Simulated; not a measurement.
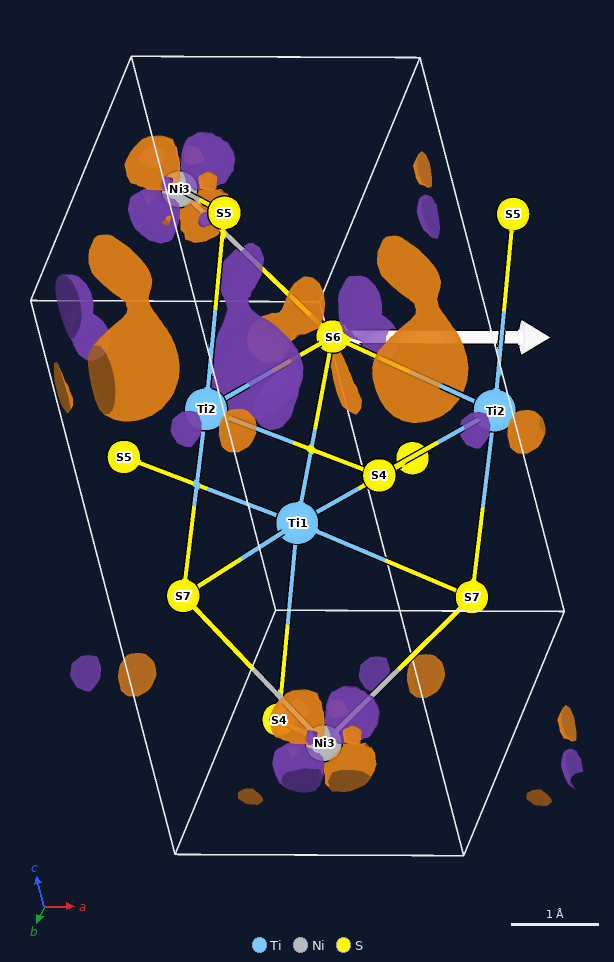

The picture shows: Ti2NiS4. S6 was moved by 0.15 Å along [1 0 0] in the axes of the cell drawn (arrow, not to scale). Change of the density less the rigid motion of the neutral atom's own density: orange surfaces at +0.015 and purple ones at −0.015 e/Å³, in the cell of the calculation (origin moved) seen at an oblique angle.

Space group C2/m; spin-polarised. Net moment 0.1 μB in the 7-atom cell of the calculation; other magnetic orders weren't tried. The cell comes from a database of computed structures, not from a measurement.

Level of theory: DFT PBE, scalar-relativistic, plane waves, PAW.

Core electrons are frozen (PAW), so the fields are smoothed inside the atomic spheres.

### How do the electrons respond beyond following the atom?

About 0.12 e is rearranged in the cell. Outside the cores the largest gain, 0.04 e/Å³, lies 1.1 Å from a sulfur nucleus and 1.2 Å from a titanium one, and the largest loss, 0.03 e/Å³, lies 1.3 Å from a titanium nucleus and 1.3 Å from a sulfur one.

### What restoring force does the calculation give for this move?

The force on it changes by 0.85 eV/Å along the move, against it: a stiffness of about 5.7 eV/Å² for this sublattice shift.

Run times: 7.2 min (moved atom) and 3 min (base cell), on 2 threads of Arm Neoverse N1 (shared host).
